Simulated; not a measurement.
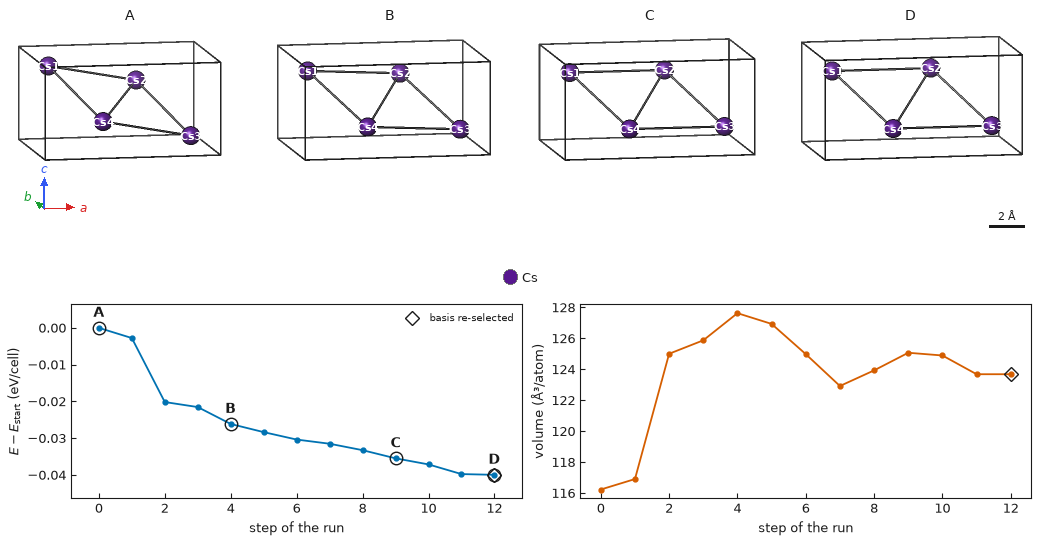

Frames of a relaxation of a crystal of Cs (set up in Pnma), marked on the history of the run. A ball-and-stick model of the cell of the calculation, seen slightly off an axis.

Level of theory: DFT r2SCAN, scalar-relativistic, plane waves, PAW.

The input:
```yaml
crystal:
  lattice:
    - [10.367185, 0.0, 0.0]
    - [0.0, 8.237741, 0.0]
    - [0.0, 0.0, 5.443964]
  atoms:
    - { symbol: Cs, position: [0.131887, 0.75, 0.839231] }
    - { symbol: Cs, position: [0.631887, 0.75, 0.660769] }
    - { symbol: Cs, position: [0.868113, 0.25, 0.160769] }
    - { symbol: Cs, position: [0.368113, 0.25, 0.339231] }
basis:
  ecutwfc: 500
kpoints:
  mp_grid: { grid: [4, 6, 8] }
hamiltonian:
  xc: r2scan
scf:
  occupations: { method: gaussian, width: 0.1 }
output:
  forces: true
  stress: true
  eigenvalues: true
relax:
  adjacent_minimum: "off"
  f_tol: 0.005
  max_steps: 80
  cell: { stress_tol: 0.05 }
```

Run as
```bash
dft run input.yaml --threads 1 --pin off --max-ram 2560MiB --backend cpu --events-out ev --progress --plain --runs-dir out
```

### What happens along the run?

After 11 accepted moves (12 points after the start) the energy has fallen by 40.0 meV per cell of the calculation. The largest force component goes from 0.0099 to 0.00028 eV/Å. The pressure goes from 0.14 to 0.00 GPa. At 1 point the geometry stayed and the basis and grid were re-selected for the new cell (energy shift of 0.2 meV per cell of the calculation at most each time). The largest moves relative to the cell, 0.53 Å, are those of Cs1, Cs2, Cs3 and Cs4. Cs3 goes roughly along +c. Cell: a 10.367 → 11.659 Å (+12.5 %), b 8.238 → 7.260 Å (−11.9 %), c 5.444 → 5.845 Å (+7.4 %). Volume +6.4 %. Some distances before and after: Cs1–Cs3 6.171 → 5.494 Å, Cs1–Cs2 5.274 → 5.829 Å, Cs1–Cs1 5.444 → 5.845 Å, Cs1–Cs3 (another image) 5.245 → 5.499 Å. The space group (tolerance 0.01 Å) goes from Pnma (No. 62) to Immm (No. 71). The run took 16 min on 1 thread of Intel(R) Xeon(R) Platinum 8559C (Emerald Rapids), on a shared host, peak memory 1.9 GiB. Energy changes below include the shifts from bases selected anew. From step 0 to 4: Cs atoms move most (0.35 Å), volume +9.8 %, energy −26.1 meV per cell of the calculation. From step 4 to 9: Cs atoms move most (0.14 Å), volume −2.0 %, energy −9.3 meV per cell of the calculation. From step 9 to 12: volume −1.1 %, energy −4.5 meV per cell of the calculation.

| step | E − E(0), meV/atom | largest force component, eV/Å | pressure, GPa | volume, Å³/atom | note |
| --- | --- | --- | --- | --- | --- |
| 0 | 0.00 | 0.0099 | 0.14 | 116.232 |  |
| 1 | -0.69 | 0.0098 | 0.12 | 116.908 |  |
| 2 | -5.04 | 0.0089 | -0.01 | 125.006 |  |
| 3 | -5.38 | 0.0085 | -0.02 | 125.876 |  |
| 4 | -6.53 | 0.0050 | -0.05 | 127.631 |  |
| 5 | -7.09 | 0.0045 | -0.04 | 126.937 |  |
| 6 | -7.59 | 0.0056 | -0.01 | 124.983 |  |
| 7 | -7.88 | 0.0058 | 0.02 | 122.923 |  |
| 8 | -8.32 | 0.0024 | 0.01 | 123.932 |  |
| 9 | -8.87 | 0.0017 | -0.01 | 125.072 |  |
| 10 | -9.28 | 0.0019 | -0.01 | 124.895 |  |
| 11 | -9.94 | 0.0003 | 0.00 | 123.684 |  |
| 12 | -9.99 | 0.0003 | 0.00 | 123.684 | same geometry, new basis |
